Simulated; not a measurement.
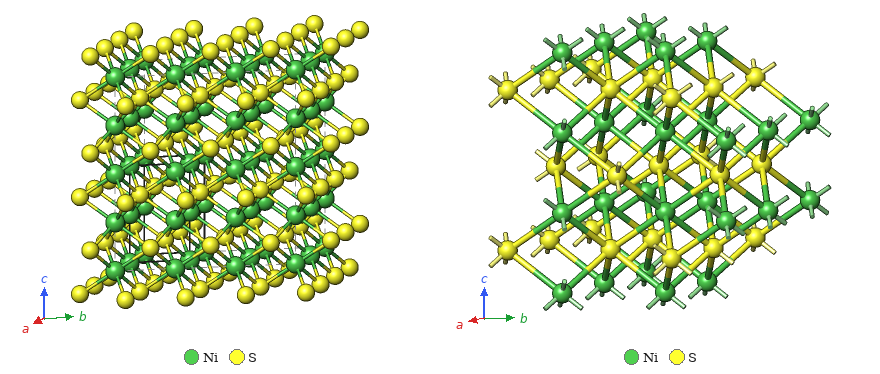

Left: the structure. Right: its underlying net. Nodes are coloured by element. Edges to nodes outside the piece are drawn as stubs.

The compound is NiS (space group P6_3/mmc, No. 194), taken as the input geometry of an electronic-structure calculation (not necessarily at equilibrium).

Bonds are taken as Ni–S below 2.7 Å; no other contact counts. The graph is simplified in the usual way: terminal and isolated atoms are pruned, two-connected atoms become edges.

The result is a binodal (6,6)-connected, three-periodic net: S is a 6-connected node; Ni is a 6-connected node, in the ratio 1:1. It is the nia net, known from NiAs. It is a single net, without interpenetration.

```csv
node,links,point symbol,coordination sequence
S,6,4^9.6^6,6 18 42 74 114 162 222 290 366 450
Ni,6,4^12.6^3,6 20 42 74 114 164 222 290 366 452
```

Run time: the run behind this (4 atoms in its input) took 9.9 s of wall time on 2 threads (processor not recorded). The program was a development build.
